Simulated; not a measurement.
# Zr$_{7}$TaO$_{16}$ (cell charge +1, with a compensating background) (cell with a defect): what the fields show

```cif
data_structure
_symmetry_space_group_name_H-M 'P 1'
_symmetry_Int_Tables_number 1
_cell_length_a 6.8169
_cell_length_b 7.3764
_cell_length_c 7.3764
_cell_angle_alpha 90.577
_cell_angle_beta 116.248
_cell_angle_gamma 116.248
_cell_volume 288.46
loop_
_atom_site_label
_atom_site_type_symbol
_atom_site_fract_x
_atom_site_fract_y
_atom_site_fract_z
_atom_site_occupancy
Ta1 Ta 0.21244 0.44492 0.49501 1
Zr1 Zr 0.21023 0.94579 0.98964 1
Zr2 Zr 0.71251 0.48982 0.94842 1
Zr3 Zr 0.71159 0.99042 0.44667 1
Zr4 Zr 0.29217 0.00896 0.55419 1
Zr5 Zr 0.28448 0.50967 0.05648 1
Zr6 Zr 0.78948 0.05419 0.01059 1
Zr7 Zr 0.78691 0.55133 0.50923 1
O1 O 0.15403 0.68414 0.51526 1
O2 O 0.14409 0.19382 0.01152 1
O3 O 0.64927 0.02111 0.69301 1
O4 O 0.64292 0.52108 0.19278 1
O5 O 0.97747 0.39220 0.14143 1
O6 O 0.97200 0.88225 0.62236 1
O7 O 0.51952 0.36864 0.60926 1
O8 O 0.52795 0.86497 0.11485 1
O9 O 0.47407 0.13213 0.88885 1
O10 O 0.46095 0.62416 0.39573 1
O11 O 0.03800 0.12643 0.37357 1
O12 O 0.02259 0.60753 0.86571 1
O13 O 0.34495 0.48226 0.79417 1
O14 O 0.35651 0.98741 0.30727 1
O15 O 0.85301 0.80647 0.98451 1
O16 O 0.86286 0.31029 0.47950 1
```

All numbers below come from DFT PBE, scalar-relativistic, plane waves, PAW.

The density is the valence pseudo-density of a PAW calculation; it isn't the true density close to the nuclei.

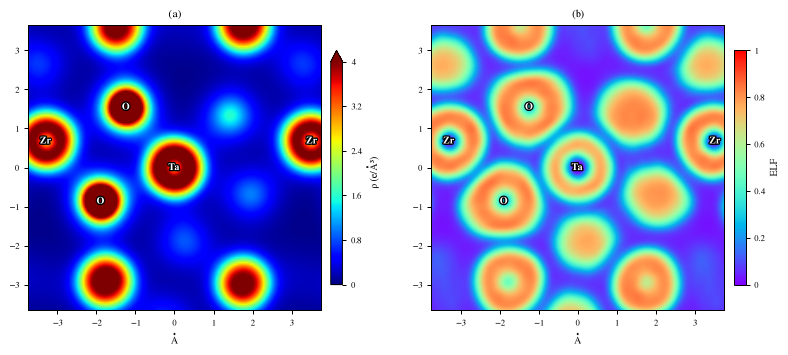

Figure 1. (a) valence electron density; (b) electron localisation function on the (001) plane of the calculation cell.

### Interpret the plot.

The plane passes through Ta, Zr and O nuclei. Atoms just off the plane (Zr, 0.3 Å away and O, 0.6 Å away) can leave unmarked features too. Ta–O (1.99 Å): ρ at the midpoint is about 0.91 e/Å³; the ELF peaks at about 0.85 in the valence shell of O, 0.6 Å from its nucleus, and drops to about 0.25 between the two atoms (no localised pair shows between them). Ta–O (2.08 Å): ρ is about 0.72 e/Å³ halfway; the ELF peaks at about 0.85 in the valence shell of O, 0.6 Å from its nucleus, and drops to about 0.20 between the two atoms (no localised pair shows between them). Zr–O (2.09 Å): ρ is about 0.68 e/Å³ halfway; the ELF peaks at about 0.85 in the valence shell of O, 0.6 Å from its nucleus, and drops to about 0.20 between the two atoms: no shared electron pair shows on this line. Between the atoms the lowest density in this plane is 0.05 e/Å³. The features right at Ta and Zr lie inside the PAW spheres, where the map follows smoothed inner orbitals and isn't to be read closely.

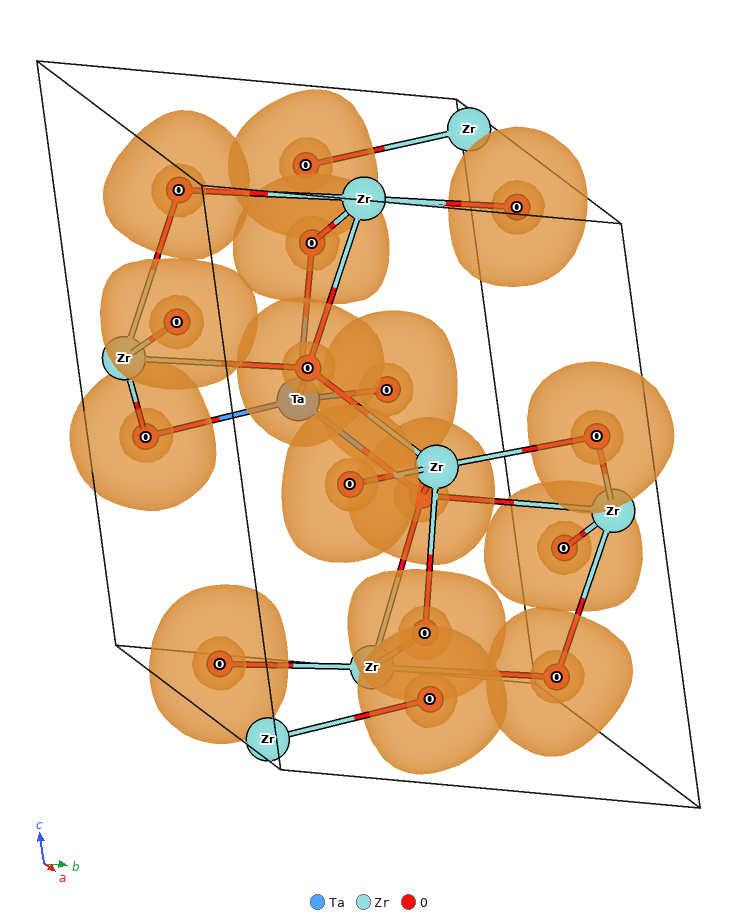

Figure 2. Isosurface of the electron localisation function at 0.65 (orange), seen slightly off an axis. Only the valence region is drawn (cores and ρ < 0.01 e/Å³ removed). Sticks mark near contacts.

### Where are the electrons localised?

The ELF exceeds this value in 16 regions wrapped around O (the valence shell of each), counted in one cell of 24 atoms. Any copies at cell faces, edges or corners count once. Along the contacts the grid gives the following. Ta–O (1.94 Å): the ELF peaks at about 0.80 in the valence shell of O, 0.6 Å from its nucleus, and drops to about 0.25 between the two atoms; no localised pair shows between them. Zr–O (2.05 Å): the ELF peaks at about 0.85 in the valence shell of O, 0.6 Å from its nucleus, and drops to about 0.25 between the two atoms; no shared electron pair shows on this line.

### Does the calculation make it a metal, or give it a gap?

It is gapped, with a Kohn–Sham gap of 3.7 eV at the computed k-points, an upper bound to the gap of this method.

Time and hardware: the PBE relaxation behind this (24 atoms in its input) took 17 s of wall time on 8 threads of Arm Neoverse V2, with a peak memory of 0.98 GiB. Launch command: `dft run input.yaml --threads 8 --pin off --max-ram 16384MiB --backend cpu --events-out ev --progress --plain --runs-dir out`. The host was shared, so the time is rough. The program was a development build.
